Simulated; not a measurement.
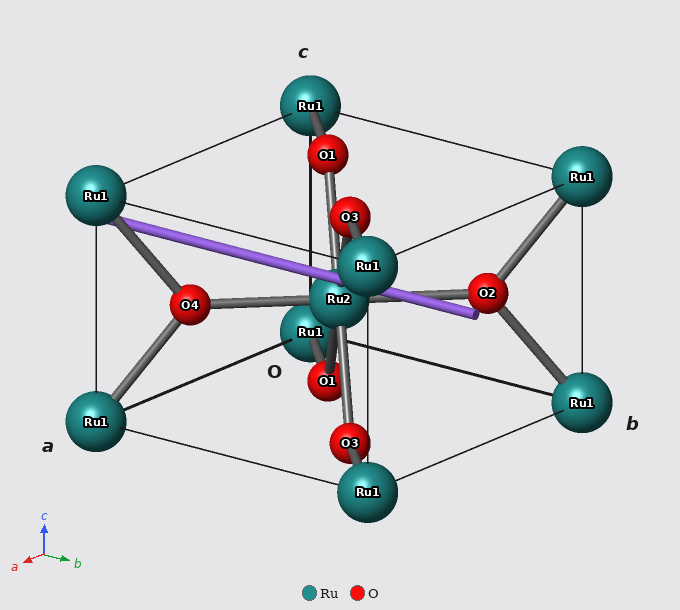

For RuO2, the end point of a relaxation with DFT PBEsol, scalar-relativistic, plane waves, PAW: the coloured rod is the axis of a symmetry operation of the crystal. Geometry calculated from the standardised cell; symmetry tolerance 0.002 Å.

a = 4.466 Å, b = 4.466 Å, c = 3.092 Å, α = 90.00°, β = 90.00°, γ = 90.00°.

```
atom       x       y       z
 Ru1  0.0000  0.0000  0.0000
 Ru2  0.5000  0.5000  0.5000
  O1  0.3061  0.3061  0.0000
  O2  0.1939  0.8061  0.5000
  O3  0.6939  0.6939  0.0000
  O4  0.8061  0.1939  0.5000
```

Take the operation x, y, z → −x+3/2, y+1/2, −z+3/2.

**What kind of operation is it, and where does it lie?**

It is a 2₁ screw rotation with translation (0, 1/2, 0), about the line along [0 1 0] through (3/4, 1/2, 3/4).

**Onto which atom does it carry each atom (up to whole multiples of a, b and c)?**

Ru1 → Ru2, Ru2 → Ru1, O1 → O2, O2 → O1, O3 → O4, O4 → O3.

**What is the crystal's space group?**

No. 136, P4₂/mnm.

The PBEsol cell relaxation behind this (6 atoms in its input) needed 43 s of wall time on 2 threads of Arm Neoverse V1, with a peak memory of 0.47 GiB. Command: `dft run input.yaml --threads 2 --pin off --max-ram 6144MiB --backend cpu --events-out ev --progress --plain --runs-dir out`. The host was shared, and the program was a development build.
